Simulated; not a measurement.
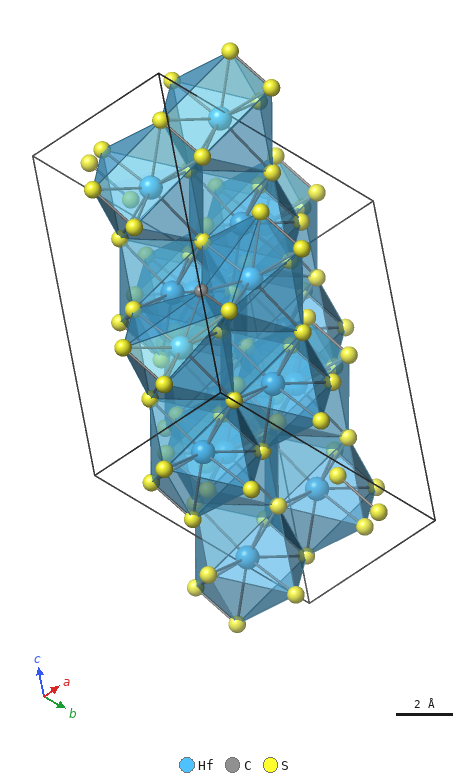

Fig. 1: The structure as given in the input (polyhedral view of the cell of the calculation, seen at an oblique angle; polyhedra are completed across the faces of the cell). An atom can appear more than once, as a periodic image.

# Hf$_{16}$CS$_{47}$: single-point calculation (part 1 of 2)

System: Hf$_{16}$CS$_{47}$ (defect cell, 64 atoms in the cell).
Method: DFT PBE, scalar-relativistic, plane waves, PAW, spin-polarised.

The structure derives from a Materials Project entry.

Input file:
```yaml
crystal:
  lattice:
    - [-3.92813, 3.598884, -9.089454]
    - [-6.339893, 3.598884, 9.089454]
    - [10.268024, 7.197769, 0.0]
  atoms:
    - { symbol: Hf, position: [0.7888267184, 0.443120887, 0.2596076547] }
    - { symbol: Hf, position: [0.2898424083, 0.9410248981, 0.2596561047] }
    - { symbol: Hf, position: [0.0405048425, 0.6913137248, 0.5092337529] }
    - { symbol: Hf, position: [0.539678277, 0.1930137195, 0.509498224] }
    - { symbol: Hf, position: [0.2912172378, 0.9409553503, 0.759059544] }
    - { symbol: Hf, position: [0.789235862, 0.4417936962, 0.7599666087] }
    - { symbol: Hf, position: [0.5408899708, 0.1911204545, 0.0094359627] }
    - { symbol: Hf, position: [0.0408014989, 0.6903542244, 0.0092298049] }
    - { symbol: Hf, position: [0.7049077736, 0.0589391358, 0.2414644137], spin: 0.08 }
    - { symbol: Hf, position: [0.2098111828, 0.5567629894, 0.2411516579] }
    - { symbol: Hf, position: [0.9562401933, 0.310461875, 0.4926302042], spin: 0.08 }
    - { symbol: Hf, position: [0.4615040484, 0.8083120282, 0.490468004] }
    - { symbol: Hf, position: [0.2092261476, 0.5566907318, 0.7404653633] }
    - { symbol: Hf, position: [0.7109323961, 0.0578030669, 0.739839963] }
    - { symbol: Hf, position: [0.4602954746, 0.8076213065, 0.99154483] }
    - { symbol: Hf, position: [0.9600057925, 0.3070550606, 0.9913732545] }
    - { symbol: C, position: [0.873497999, 0.0981747531, 0.3888737959], spin: 0.38 }
    - { symbol: S, position: [0.3787165435, 0.556114189, 0.4068541175] }
    - { symbol: S, position: [0.1245862975, 0.3028511771, 0.6539556942] }
    - { symbol: S, position: [0.6342008634, 0.8073539506, 0.6529074176] }
    - { symbol: S, position: [0.3789154123, 0.5552707533, 0.906122068] }
    - { symbol: S, position: [0.8777487528, 0.0554130427, 0.906145513] }
    - { symbol: S, position: [0.6304267925, 0.8085694558, 0.1597200767] }
    - { symbol: S, position: [0.1260048153, 0.3049240908, 0.1580066554] }
    - { symbol: S, position: [0.6217294259, 0.4430621542, 0.0924732277] }
    - { symbol: S, position: [0.1214304946, 0.9421624265, 0.0938774263] }
    - { symbol: S, position: [0.8730401467, 0.6951093644, 0.3440512048] }
    - { symbol: S, position: [0.3696909231, 0.19336668, 0.3443029057] }
    - { symbol: S, position: [0.1227771223, 0.9432664756, 0.5936453321] }
    - { symbol: S, position: [0.6208597622, 0.4448056757, 0.5951576634] }
    - { symbol: S, position: [0.3730440828, 0.1929239584, 0.8436598055] }
    - { symbol: S, position: [0.8724381058, 0.6938459172, 0.8450077262] }
    - { symbol: S, position: [0.7815350183, 0.2266601706, 0.1241403002] }
    - { symbol: S, position: [0.2809877376, 0.7254303039, 0.1221829582] }
    - { symbol: S, position: [0.0283745749, 0.4737007168, 0.3710787728] }
    - { symbol: S, position: [0.5306438749, 0.97749676, 0.3725095788] }
    - { symbol: S, position: [0.2806062717, 0.7248470384, 0.6213418085] }
    - { symbol: S, position: [0.7792063362, 0.2265056594, 0.6212676939] }
    - { symbol: S, position: [0.5312244049, 0.9753077182, 0.8718161427] }
    - { symbol: S, position: [0.0298368304, 0.4746825007, 0.8712640239] }
    - { symbol: S, position: [0.7159794401, 0.2774128043, 0.377850343] }
    - { symbol: S, position: [0.220417947, 0.7727402434, 0.3787029474] }
    - { symbol: S, position: [0.9690397839, 0.5258126052, 0.6309653782] }
    - { symbol: S, position: [0.4705479841, 0.0233687795, 0.6284705415] }
    - { symbol: S, position: [0.2208361743, 0.7725799092, 0.8783408702] }
    - { symbol: S, position: [0.7202823956, 0.2728858892, 0.8786918547] }
    - { symbol: S, position: [0.4659082648, 0.0223031044, 0.1276328118] }
    - { symbol: S, position: [0.9702639742, 0.5231020957, 0.1285731906] }
    - { symbol: S, position: [0.5169231448, 0.3412813767, 0.1934411708] }
    - { symbol: S, position: [0.0178859731, 0.8388778954, 0.1945284109] }
    - { symbol: S, position: [0.7685444809, 0.5932411511, 0.4451491113] }
    - { symbol: S, position: [0.2676609918, 0.0893818074, 0.4451777447] }
    - { symbol: S, position: [0.0190074059, 0.8410475971, 0.6946836004] }
    - { symbol: S, position: [0.5168532296, 0.3408667895, 0.6952346632] }
    - { symbol: S, position: [0.2687019291, 0.0903773663, 0.9442541181] }
    - { symbol: S, position: [0.7680848531, 0.5908991743, 0.9455024908] }
    - { symbol: S, position: [0.9931164949, 0.1351058614, 0.3116612097], spin: 0.13 }
    - { symbol: S, position: [0.4823366935, 0.6576512633, 0.305307803] }
    - { symbol: S, position: [0.22846656, 0.4045319173, 0.5531975533] }
    - { symbol: S, position: [0.7339225402, 0.9134128951, 0.5519746208] }
    - { symbol: S, position: [0.4818842168, 0.6582302042, 0.8053862208] }
    - { symbol: S, position: [0.9829501706, 0.157946105, 0.8058322673] }
    - { symbol: S, position: [0.7340987162, 0.9103071729, 0.0589440076] }
    - { symbol: S, position: [0.2318173172, 0.4062109722, 0.0566713491] }
magnetization:
  spin_polarized: true
basis:
  ecutwfc: 420
  fft_grid_basis: typed
kpoints:
  mp_grid: { grid: [1, 1, 1] }
hamiltonian:
  xc: pbe
  pseudopotentials: { kind: paw }
scf:
  occupations: { method: gaussian, width: 0.05 }
output:
  forces: true
  stress: false
  eigenvalues: true
  bader: true
  write_density: true
  volumetric_format: npy
  populations: true
```

Machine: 8 threads of Intel Xeon (Granite Rapids), 32 GiB of memory available, shared host.

Run as:
```bash
dft run input.yaml --threads 8 --pin off --max-ram 16384MiB --backend cpu --events-out ev --progress --plain --runs-dir out
```

Log:
```
Engine: dft, x86_64-unknown-linux-gnu
Pseudopotentials: kind: paw
Pseudopotential: Hf, paw, valence charge 26, recommended cutoff 420 eV (normal), Hf.paw
Pseudopotential: C, paw, valence charge 4, recommended cutoff 420 eV (normal), C.paw
Pseudopotential: S, paw, valence charge 6, recommended cutoff 420 eV (normal), S.paw
Functional definition: PBE
  parameter kappa = 0.804
  parameter beta = 0.06672455060314922
  exchange = pbe_x(kappa = kappa, mu = beta*pi^2/3)
  correlation = pbe_c(beta = beta)
Crystal: 64 atoms, lattice volume = 1343.546 Å³
Basis set: ecut = 420 eV, 26233 PW (Γ), exchange–correlation on 144×160×180 points (8 copies of the dense FFT grid, shifted against one another)
Bands: 422, of which v1, the nominal top of the filled ones, is band 351 counted from 1 (350 counted from 0)
Symmetry: 1 space group operations
Space group: P1 (ITA 1), of the structure as read, at distance tolerance 1.1e-4 Å
Magnetic group: BNS 1.1 (UNI 1), of the structure as read, at distance tolerance 1.1e-4 Å
k-points: 1
Non-local potential: Hf, projectors of the file, l = 0: 3, l = 1: 2, l = 2: 2, l = 3: 3
Non-local potential: C, projectors of the file, l = 0: 2, l = 1: 2, l = 2: 1
Non-local potential: S, projectors of the file, l = 0: 2, l = 1: 2, l = 2: 2
PAW form: soft (Blöchl's): semilocal exchange-correlation on the pseudo side does not see the compensation charge
PAW one-centre angular grid: Hf, 590 points (default); XC on 64 Gauss nodes
PAW one-centre angular grid: C, 110 points (default); XC on 64 Gauss nodes
PAW one-centre angular grid: S, 110 points (default); XC on 64 Gauss nodes
Initial density: superposition of atomic densities (chi_scale 0.1, normalization cell, long waves kept (reshape's long-wave potential 0.49 eV rms))
Starting moments: Σ|m| = 0.67 μB on 4 of 64 sites
Initial wavefunctions: pseudopotential atomic-orbital guess
Functional: x = pbe(κ = 0.804, μ = 0.2195149727645171), c = pbe(β = 0.06672455060314922)
SCF iter   1: F=—  HF=-294286.298016 eV  |F-HF|=—  |Δ(HF+E_count)|=         —  Δρ=2.72e-2 (↑2.72e-2 ↓2.70e-2)  dr2=1.83e2  dr2_m=4.72e-2  M=1.114 μB ∫|m|=1.134 μB  β_m=0.30  ethr=3.10e-3  ⟨swp⟩=6.0  Hψ=3414  notcnv=0
Mixer restart at iter 1: flushing history
preconditioner: auto → Kerker (q_TF=auto, 2.449 Å⁻¹)  [metal: Δε(μ)=0.012 eV  Ē_g=11.488 eV  σ=0.050 eV  W_gap=0.14  n_scr=330 (ndim 8)  ℏωp=24.3 eV  f_vac=0.043  D(μ)=23.67/eV (n_scr^D=126)]
spin=Collinear: Kerker preconditioning applied to the charge; magnetization (m = ρ↑ − ρ↓) channel mixes plain (no charge-response kernel on spin).
SCF iter   2: F=—  HF=-294277.032052 eV  |F-HF|=—  |Δ(HF+E_count)|=    9.27e0  Δρ=2.00e-2 (↑1.99e-2 ↓2.00e-2)  dr2=1.09e2  dr2_m=1.32e-2  M=0.701 μB ∫|m|=0.726 μB  β_m=0.65  ethr=3.10e-3  ⟨swp⟩=2.0  Hψ=980  notcnv=0  defer=122
SCF iter   3: F=—  HF=-294263.596778 eV  |F-HF|=—  |Δ(HF+E_count)|=    1.34e1  Δρ=5.65e-3 (↑5.59e-3 ↓5.65e-3)  dr2=1.48e1  dr2_m=1.70e-3  M=0.000 μB ∫|m|=0.185 μB  β_m=0.66  ethr=3.10e-3  ⟨swp⟩=3.0  Hψ=1436  notcnv=0  defer=132
SCF iter   4: F=—  HF=-294261.595582 eV  |F-HF|=—  |Δ(HF+E_count)|=    2.00e0  Δρ=4.45e-3 (↑4.31e-3 ↓4.45e-3)  dr2=4.74e0  dr2_m=1.07e-2  M=-0.002 μB ∫|m|=0.444 μB  β_m=0.65  ethr=2.12e-3  ⟨swp⟩=3.0  Hψ=1484  notcnv=0  defer=124
SCF iter   5: F=—  HF=-294261.187550 eV  |F-HF|=—  |Δ(HF+E_count)|=   4.08e-1  Δρ=3.52e-3 (↑3.44e-3 ↓3.52e-3)  dr2=2.25e0  dr2_m=2.96e-2  M=-0.001 μB ∫|m|=0.906 μB  β_m=0.81  ethr=6.75e-4  ⟨swp⟩=2.0  Hψ=1386  notcnv=0  defer=124
SCF iter   6: F=—  HF=-294260.943088 eV  |F-HF|=—  |Δ(HF+E_count)|=   2.44e-1  Δρ=1.45e-3 (↑1.41e-3 ↓1.45e-3)  dr2=3.05e-1  dr2_m=5.85e-4  M=-0.000 μB ∫|m|=1.369 μB  β_m=0.90  ethr=3.20e-4  ⟨swp⟩=3.0  Hψ=1444  notcnv=0  defer=124
preconditioner: auto → Resta (q_TF=auto, 2.449 Å⁻¹)  ε∞=5.5  [insulator: Δε(μ)=0.421 eV  Ē_g=11.454 eV  σ=0.050 eV  W_gap=1.00  n_scr=330 (ndim 8)  ℏωp=24.3 eV  f_vac=0.057  D(μ)=0.00/eV (n_scr^D=0)  ε∞_Penn≈5.5]
spin=Collinear: Resta preconditioning applied to the charge; magnetization (m = ρ↑ − ρ↓) channel mixes plain (no charge-response kernel on spin).
SCF iter   7: F=—  HF=-294261.022572 eV  |F-HF|=—  |Δ(HF+E_count)|=   7.95e-2  Δρ=6.48e-4 (↑6.48e-4 ↓6.11e-4)  dr2=2.72e-2  dr2_m=1.47e-3  M=-0.000 μB ∫|m|=1.365 μB  β_m=0.95  ethr=4.35e-5  ⟨swp⟩=2.0  Hψ=1544  notcnv=0  defer=124
SCF iter   8: F=—  HF=-294261.037535 eV  |F-HF|=—  |Δ(HF+E_count)|=   1.50e-2  Δρ=3.39e-4 (↑3.39e-4 ↓3.12e-4)  dr2=6.17e-3  dr2_m=2.45e-4  M=0.000 μB ∫|m|=1.341 μB  β_m=0.83  ethr=3.88e-6  ⟨swp⟩=2.0  Hψ=1546  notcnv=0  defer=124
SCF iter   9: F=—  HF=-294261.036323 eV  |F-HF|=—  |Δ(HF+E_count)|=   1.21e-3  Δρ=1.89e-4 (↑1.89e-4 ↓1.71e-4)  dr2=2.15e-3  dr2_m=4.19e-5  M=0.000 μB ∫|m|=1.332 μB  β_m=0.71  ethr=8.79e-7  ⟨swp⟩=3.0  Hψ=1568  notcnv=0  defer=124
SCF iter  10: F=—  HF=-294261.035843 eV  |F-HF|=—  |Δ(HF+E_count)|=   4.80e-4  Δρ=6.79e-5 (↑6.79e-5 ↓5.91e-5)  dr2=3.38e-4  dr2_m=6.39e-6  M=0.000 μB ∫|m|=1.325 μB  β_m=0.85  ethr=3.06e-7  ⟨swp⟩=2.0  Hψ=1546  notcnv=0  defer=124
SCF iter  11: F=—  HF=-294261.036088 eV  |F-HF|=—  |Δ(HF+E_count)|=   2.45e-4  Δρ=2.51e-5 (↑2.51e-5 ↓2.38e-5)  dr2=7.24e-5  dr2_m=1.15e-6  M=0.000 μB ∫|m|=1.324 μB  β_m=0.88  ethr=4.82e-8  ⟨swp⟩=2.0  Hψ=1517  notcnv=0  defer=124
SCF iter  12: F=—  HF=-294261.036141 eV  |F-HF|=—  |Δ(HF+E_count)|=   5.26e-5  Δρ=1.15e-5 (↑1.04e-5 ↓1.15e-5)  dr2=1.09e-5  dr2_m=2.75e-7  M=0.000 μB ∫|m|=1.323 μB  β_m=0.82  ethr=1.03e-8  ⟨swp⟩=2.0  Hψ=1546  notcnv=0  defer=124
SCF iter  13: F=—  HF=-294261.036144 eV  |F-HF|=—  |Δ(HF+E_count)|=   2.71e-6  Δρ=7.69e-6 (↑6.19e-6 ↓7.69e-6)  dr2=2.98e-6  dr2_m=1.41e-7  M=0.000 μB ∫|m|=1.323 μB  β_m=0.73  ethr=1.56e-9  ⟨swp⟩=2.0  Hψ=1546  notcnv=0  defer=124
SCF iter  14: F=—  HF=-294261.036144 eV  |F-HF|=—  |Δ(HF+E_count)|=   7.97e-9  Δρ=4.05e-6 (↑2.71e-6 ↓4.05e-6)  dr2=6.77e-7  dr2_m=5.98e-8  M=0.000 μB ∫|m|=1.323 μB  β_m=0.79  ethr=4.25e-10  ⟨swp⟩=2.0  Hψ=1546  notcnv=0  defer=124
SCF iter  15: F=—  HF=-294261.036144 eV  |F-HF|=—  |Δ(HF+E_count)|=   4.67e-7  Δρ=2.16e-6 (↑1.52e-6 ↓2.16e-6)  dr2=1.88e-7  dr2_m=1.84e-8  M=0.000 μB ∫|m|=1.324 μB  β_m=0.74  ethr=9.64e-11  ⟨swp⟩=3.0  Hψ=1542  notcnv=0  defer=124
SCF iter  16: F=—  HF=-294261.036144 eV  |F-HF|=—  |Δ(HF+E_count)|=   5.40e-8  Δρ=1.04e-6 (↑8.79e-7 ↓1.04e-6)  dr2=4.43e-8  dr2_m=5.46e-9  M=0.000 μB ∫|m|=1.324 μB  β_m=0.75  ethr=2.68e-11  ⟨swp⟩=2.5  Hψ=1542  notcnv=0  defer=124
SCF iter  17: F=—  HF=-294261.036144 eV  |F-HF|=—  |Δ(HF+E_count)|=   3.16e-8  Δρ=4.71e-7 (↑4.71e-7 ↓4.14e-7)  dr2=1.32e-8  dr2_m=1.02e-9  M=0.000 μB ∫|m|=1.324 μB  β_m=0.79  ethr=6.31e-12  ⟨swp⟩=10.0  Hψ=4296  notcnv=0
SCF iter  18: F=-294261.036144 eV  HF=-294261.036144 eV  |F-HF|=6.40e-10  |Δ(HF+E_count)|=   6.52e-9  Δρ=2.29e-7 (↑2.29e-7 ↓1.45e-7)  dr2=1.70e-9  dr2_m=2.37e-10  M=0.000 μB ∫|m|=1.324 μB  ethr=1.88e-12  ⟨swp⟩=3.0  Hψ=1866  notcnv=0
SCF 1 converged in 18 iterations: F = -294261.036144 eV  dr2 = 1.70e-9
  greatest PAW one-centre occupation: 0.998 electrons in one spin orbital (limit 2), on the Hf atom at site 8 (counted from 0), in its partial waves of l = 0
```

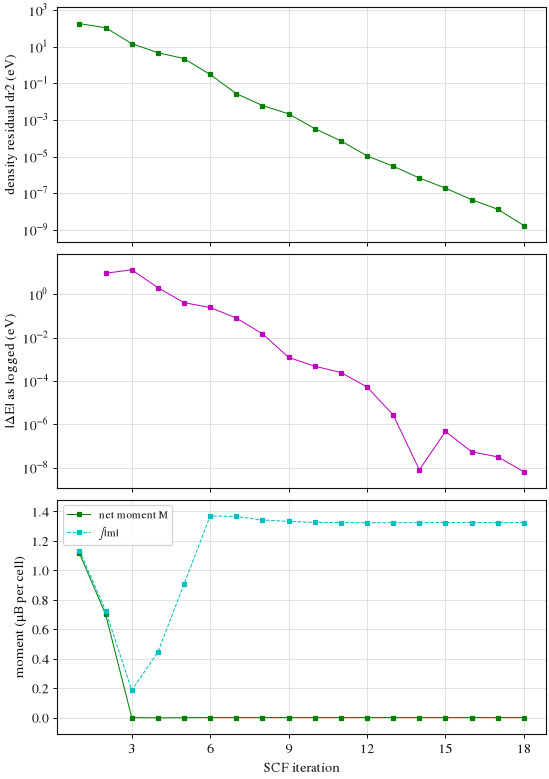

Fig. 2: Convergence of the self-consistent field: density residual dr2, size of the energy change and magnetic moment against the SCF iteration. The residual falls at every step. The net moment goes from 1.1 to 0.0 μB per cell.

```
WARN: the starting moments were not kept: 1 of 4 ended reversed and 1 kept their direction, counting a site from 0.1 of the cell's largest site moment. The largest reversed, site 10 (counted from 0, in the order of the report's site_moments_mub), started with +0.08 μB and closes at -4.4e-2 μB in its sphere. The net magnetisation is 9.8e-11 μB in size, at most 0.1 of the 0.67 μB that the starting moments add up to as vectors. The SCF closed on another magnetic arrangement than the starting moments describe; that does not show which of the two is lower. To try another start: change the starting moments (crystal.atoms[].spin, magnetization.per_species, magnetization.initial_magnetization, or on a non-collinear deck that types none of these the spinor_matrix: blocks that start its atoms; where the total moment is fixed, keep their sum and leave initial_magnetization as it is; typed ones take the place of any that the run laid by itself, positive ones on a crystal's lanthanoids without a Hubbard term where scf.initial_density.shell_occupations: [] is typed); see also scf.mixing.spin_hold.
SCF converged after 18 iterations
Magnetization: 0.0000 μB (351.0000 up, 351.0000 down)
Absolute magnetization: 1.3366 μB (∫|ρ↑−ρ↓|, with the PAW one-centre terms)
Spin contamination: 0.7414 ħ² per cell (⟨S²⟩ above its minimum at these occupations)
Per-site moments (μB) at R_I (Å): [(-0.0004318298164177966, 1.0664524275800709), (0.001140413918500061, 1.067408789759199), (-0.0024159924872195226, 1.0687609724424225), (0.0008283742980380946, 1.0675675980686616), (0.00015276650842229003, 1.0687745208639474), (-0.0009574183047897001, 1.067932620193708), (0.0020290728684328073, 1.0674352244212157), (-0.0007516386614969602, 1.0667977278909633), (0.0439968110071127, 0.9240268241587668), (-0.0002489654350984966, 1.0673052006259176), (-0.04406919336734087, 0.9246031253214532), (0.0002575666015865321, 1.0658992308237603), (0.0014880483686441994, 1.0699491058443453), (-0.0003254538450206879, 1.0681063755301665), (-0.0019357644054049565, 1.0678979127512624), (-6.466856648907208e-5, 1.066656910989861), (0.0007664512587223311, 0.6909167725543877), (5.6990839322450295e-5, 0.8635878931995699), (0.007313948377697578, 0.8610663992320104), (-0.00041014034857353465, 0.8668024840118612), (0.00019037671417519248, 0.8628041162514299), (-1.6800210196917338e-5, 0.8636137499889911), (-0.0070100027958005075, 0.8609429192834674), (-0.00020136644180209753, 0.8657427506591886), (0.0001568835687016011, 0.8637587884498337), (-3.2097663484515065e-5, 0.864241826795204), (-0.00013398159473776222, 0.864010840315223), (0.00034407320294542183, 0.8645820980353179), (-0.00041193156870295765, 0.8634597942371444), (-0.0001482728426969123, 0.8643085099513631), (0.0007132483689061511, 0.8633925900911598), (-0.00016675567982897354, 0.8640345736560525), (0.0013218635662662918, 1.0744282176309246), (-0.0009798228381645625, 1.0700335477315202), (-0.0017813488164165568, 1.0722374786393707), (-0.0010976237563379556, 1.0698313931409122), (-0.0004565998146811742, 1.070561625347791), (0.002061542209913534, 1.0677952969178381), (0.0007480890647002812, 1.070164928970359), (0.0004759660252730134, 1.0703949048833201), (-0.0015335567659241355, 1.0774652570159502), (0.00028508733122803773, 1.0701589875056947), (-0.006286250171213232, 1.066958702564925), (1.587402119471827e-5, 1.0686125927901358), (-0.0004088589143034348, 1.0678979127512624), (-0.0003375003853561507, 1.0692572864067464), (0.0067301810112604145, 1.0648700205156434), (2.496346914493777e-5, 1.0692402031766741), (-0.0002975596796072329, 0.8637587884498337), (-0.0010758259973978803, 0.864241826795204), (0.000233026311134407, 0.864010840315223), (0.0019326200659015897, 0.8645820980353179), (0.0008103905429669445, 0.8634597942371444), (-0.00016020864263359422, 0.8643085099513631), (-0.0006818213134152082, 0.8633925900911598), (-0.0004738495398976758, 0.8640345736560525), (0.0015260916257566527, 0.6909167725543877), (0.0002114023715019, 0.8635878931995699), (-0.003226676369707798, 0.8610663992320104), (-0.00011578048878748234, 0.8668024840118612), (2.8604345722004538e-5, 0.8628041162514299), (-0.00020455916800996162, 0.8636137499889911), (0.004156514119916387, 0.8609429192834674), (-7.171319556694828e-6, 0.8657427506591886)]
Free energy (F): -294261.036144 eV
Harris-Foulkes:  -294261.036144 eV  (|F-HF|=6.40e-10)
Internal energy: -294261.036144 eV  (E = F + TS)
E sigma→0 (E₀):  -294261.036144 eV
Fermi energy:    9.392862 eV
```

Cost: the run behind this (64 atoms in its input) took 75 s of wall time on 8 threads of Intel Xeon 6975P-C (Granite Rapids). The machine was shared with other jobs. The program was a development build.
